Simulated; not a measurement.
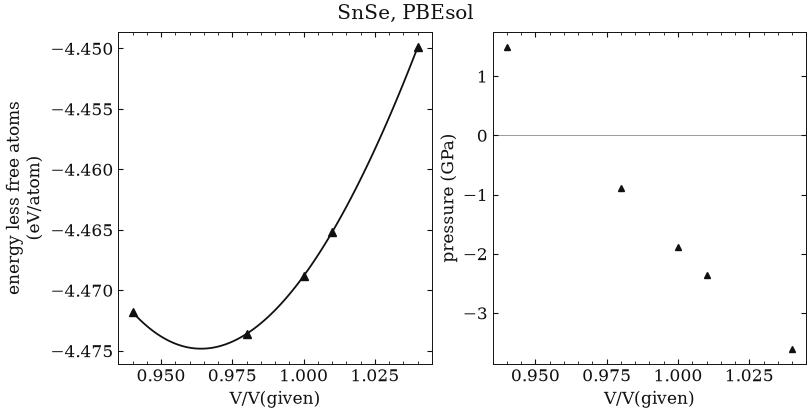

Energy less free atoms and pressure against V/V(given) for SnSe, space group Fm-3m (No. 225).

V(given) is 27.27 Å³/atom.

A third-order Birch–Murnaghan fit gives V0 = 26.29 Å³/atom, B0 = 56.4 GPa and B′ = 4.6. The energy less free atoms is −4.4718 eV/atom at V/V(given) 0.94 and −4.4499 eV/atom at 1.04; the lowest computed point is at V/V(given) 0.98 (−4.4736 eV/atom). The pressure falls from 1.489 GPa at V/V(given) 0.94 to −3.603 GPa at 1.04, and changes sign near 0.97.

Method: periodic Kohn-Sham DFT of a crystal at fixed atoms, scaled to the stated factor times the given cell; pressure positive in compression, energy less spherical unpolarised free atoms. Level: PBEsol.

method all-electron LAPW; relativity scalar; k mesh 7×7×7; occupations Fermi–Dirac; smearing width 0.01 eV; basis error target 0.5 (meV/atom); nucleus Gaussian.

Cell as given: a = 4.257 Å, b = 4.257 Å, c = 4.257 Å, α = 60.00°, β = 60.00°, γ = 60.00°; 2 atoms.

Limits of the calculation: small gap, it may come from the mesh.

One of the inputs:
```
crystal:
  lattice:
    - [0.0, 3.01, 3.01]
    - [3.01, 0.0, 3.01]
    - [3.01, 3.01, 0.0]
  atoms:
    - { symbol: Sn, position: [0.0, 0.0, 0.0] }
    - { symbol: Se, position: [0.5, 0.5, 0.5] }
kpoints:
  mp_grid: { grid: [7, 7, 7] }
  band_path:
    path:
      - [0.0, 0.0, 0.0]
      - [0.5, 0.0, 0.5]
      - [0.625, 0.25, 0.625]
      - [0.375, 0.375, 0.75]
      - [0.0, 0.0, 0.0]
      - [0.5, 0.5, 0.5]
      - [0.5, 0.25, 0.75]
      - [0.5, 0.0, 0.5]
    npoints: 14
scf:
  occupations: { method: fermi_dirac, width: 0.01 }
hamiltonian:
  xc: pbesol
  pseudopotentials: { kind: all_electron, lapw: { basis_error: 0.0005 } }
output:
  forces: true
  stress: true
  eigenvalues: true
  populations: true
  dos: { projected: true, de: 0.2, e_range: [-14, 8] }
```

Launched with:
```bash
dft run input.yaml --threads 1 --pin off --max-ram 3072MiB --backend cpu --events-out ev --progress --plain --runs-dir out
```

Run times: 5 timed runs behind this (inputs of 2 atoms) took 8.9 to 15 s of wall time each (median 9.5 s), on one thread of Arm Neoverse V2. The hosts were shared, and the program was a development build.
